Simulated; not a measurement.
Start from this file.

```yaml
crystal:
  lattice:
    - [4.10367, 0.00150, -4.21029]
    - [4.23019, -0.08616, 4.33680]
    - [-4.12460, -4.49729, -0.01943]
  atoms:
    - { symbol: Ta, position: [0.00000, 0.00000, 0.00000] }
    - { symbol: Ta, position: [0.00389, 0.00479, 0.51067] }
    - { symbol: Ta, position: [0.01641, 0.50148, 0.03213] }
    - { symbol: Ta, position: [0.00816, 0.48983, 0.52392] }
    - { symbol: Ta, position: [0.51905, 0.01007, 0.51916] }
    - { symbol: Ta, position: [0.50826, 0.98850, 0.01253] }
    - { symbol: Ta, position: [0.49581, 0.49433, 0.49415] }
    - { symbol: Ta, position: [0.50146, 0.51208, 0.00597] }
```

Question: What crystal do these data define?

Answer: The element is tantalum. Symmetry: P1 (translations only). It is a distorted form of a face-centred cubic structure, space group Fm-3m (No. 225) within 0.45 Å: face-centred cubic (Cu type). The cell holds eight atoms.

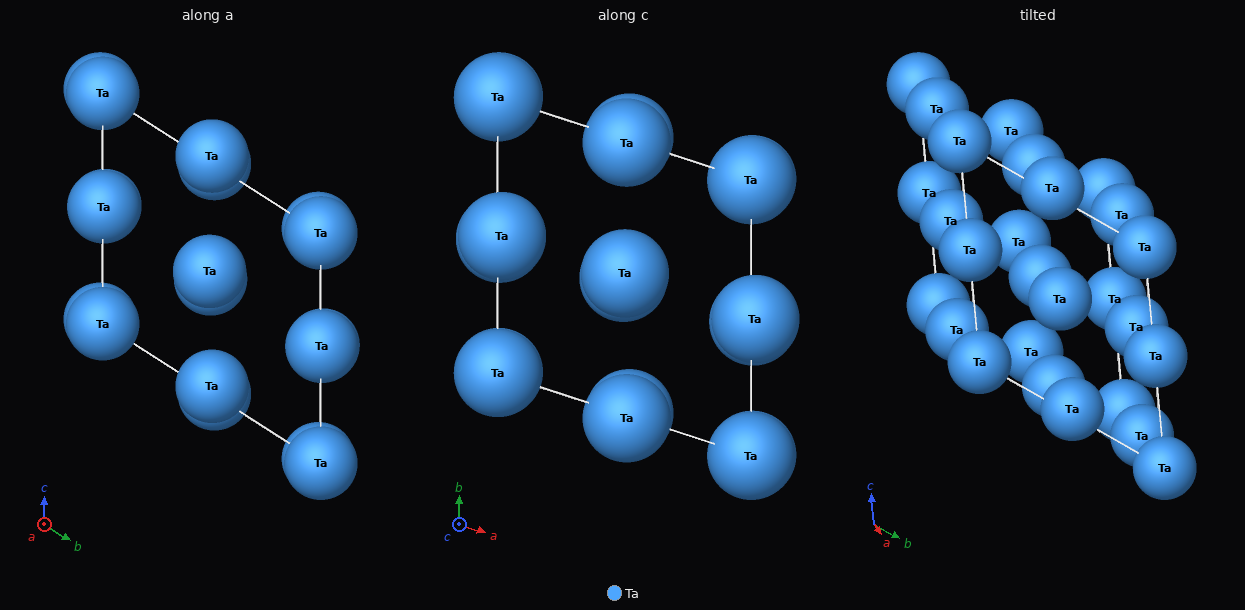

Drawn in the spheres-only manner and seen along the a axis, along the c axis and slightly off an axis. The edges of the unit cell are marked.

The model was built from a structure as deposited in the Crystallography Open Database. The cell was then strained or its atoms displaced on purpose. It was set up as input for a calculation with the program.

Timing: the PBEsol single point behind this (8 atoms in its input) was stopped at its time limit after 5.2 min of wall time on 2 threads of Intel Xeon at 2.5 GHz (Skylake/Cascade Lake), with a peak memory of 3 GiB. Launch command: `dft run input.yaml --threads 2 --pin off --max-ram 5120MiB --backend cpu --events-out ev --progress --plain --runs-dir out`. The host was shared, so the time is rough. The program was a development build.
